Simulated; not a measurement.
Read the following structure.

```cif
data_structure
_symmetry_space_group_name_H-M 'P m -3 m'
_symmetry_Int_Tables_number 221
_cell_length_a 2.9479
_cell_length_b 2.9479
_cell_length_c 2.9479
_cell_angle_alpha 90.000
_cell_angle_beta 90.000
_cell_angle_gamma 90.000
_cell_volume 25.62
loop_
_atom_site_label
_atom_site_type_symbol
_atom_site_symmetry_multiplicity
_atom_site_Wyckoff_symbol
_atom_site_fract_x
_atom_site_fract_y
_atom_site_fract_z
_atom_site_occupancy
Mn1 Mn 1 b 0.50000 0.50000 0.50000 1
Al1 Al 1 a 0.00000 0.00000 0.00000 1
```

What would you see if this were drawn?

Answer. The formula is MnAl. The lattice is primitive cubic and the space group Pm-3m (No. 221). The arrangement is known as caesium chloride (CsCl, B2) type. One cell contains 1 Mn, 1 Al, 2 atoms in all. Mn bonds to eight Al in a cubic arrangement at 2.55 Å. Each Al has eight Mn in a cubic arrangement at 2.55 Å. Not all metal-metal contacts are counted. The bonds build a three-dimensional framework.

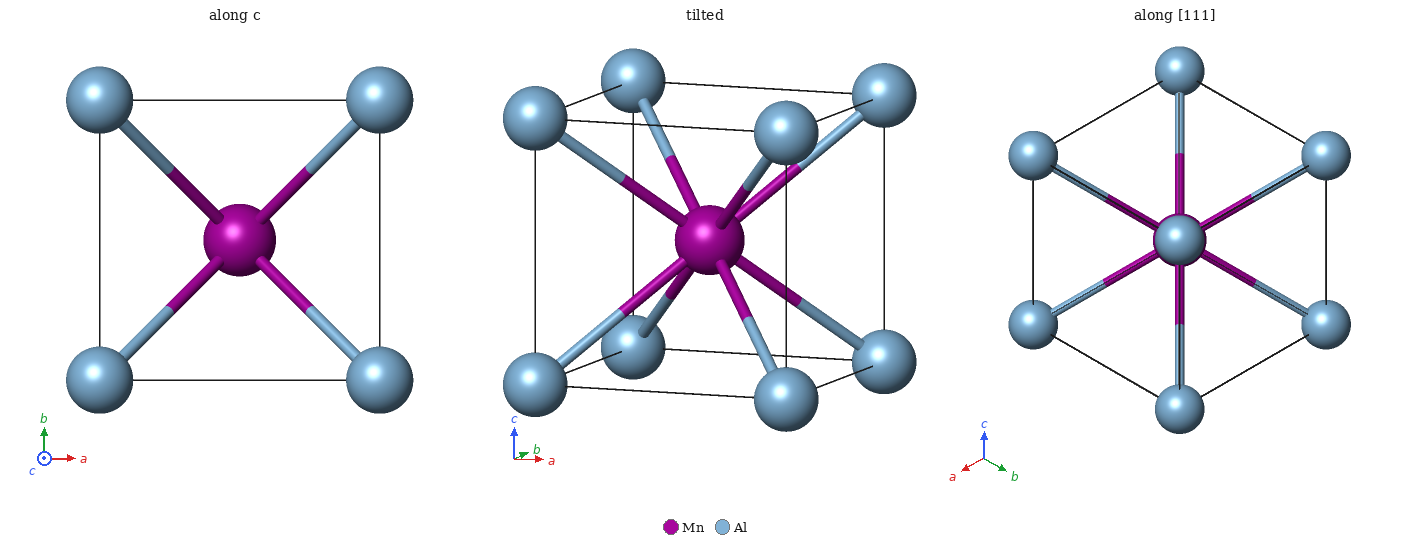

The image is a ball-and-stick drawing of a crystal, viewed along the c axis, slightly off an axis and along [111]. The wireframe shows the conventional unit cell.

Origin of the cell: a structure listed in the Materials Project. Earlier steps of the study may have refined or changed the cell and positions. It was the input of a calculation with the program.

The PBE single point behind this (2 atoms in its input) took 12 s (wall time) on one thread (processor not recorded). The command was `dft run input.yaml --threads 1 --pin off --max-ram 1228MiB --backend cpu --events-out ev --progress --plain --runs-dir out`. The program was a development build.
